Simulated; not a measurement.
The coordinates of a crystal:

Space group C2 (No. 5). a = 4.004 Å, b = 6.935 Å, c = 13.200 Å, α = 90.00°, β = 95.22°, γ = 90.00°
```tsv
atom	site	symmetry	x	y	z
Ge	4c	1	0.3970	0.6500	0.1568
Ge	4c	1	0.4530	0.6500	0.3432
Ge	4c	1	0.3782	0.3167	0.0941
Ge	4c	1	0.4718	0.9833	0.4059
```

> Summarise the structure in words.

The element is germanium. Space group C2 (No. 5), lattice base-centred monoclinic. The cell holds 16 atoms.

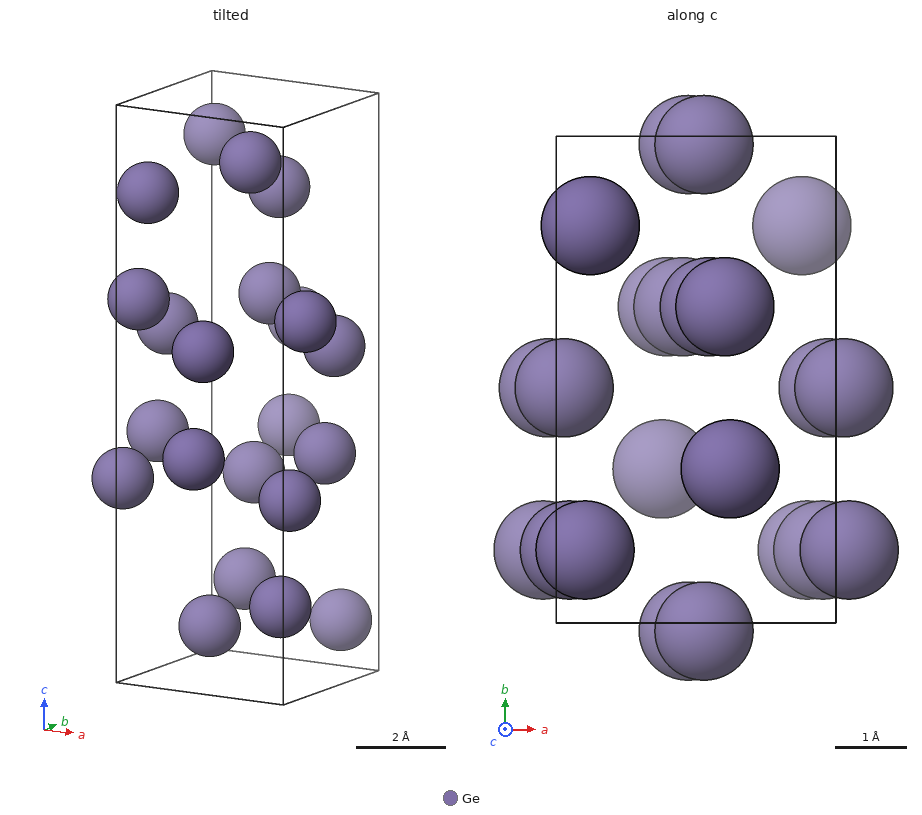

Structure drawing (spheres-only), viewed slightly off an axis and along the c axis. The edges of the conventional unit cell are marked.

It goes back to a structure listed in the Materials Project. The cell was then strained or its atoms displaced on purpose. It went into a calculation with the program.

At this level of theory the run's own cell isn't at rest (force components up to 0.8 eV/Å), so its distances can differ from those at equilibrium, the more so the softer the solid.

The PBEsol single point behind this (8 atoms in its input) took 50 s (wall time) on 2 threads of Arm Neoverse V1, with a peak memory of 1 GiB. The host was shared, so the time is rough. The program was a development build.
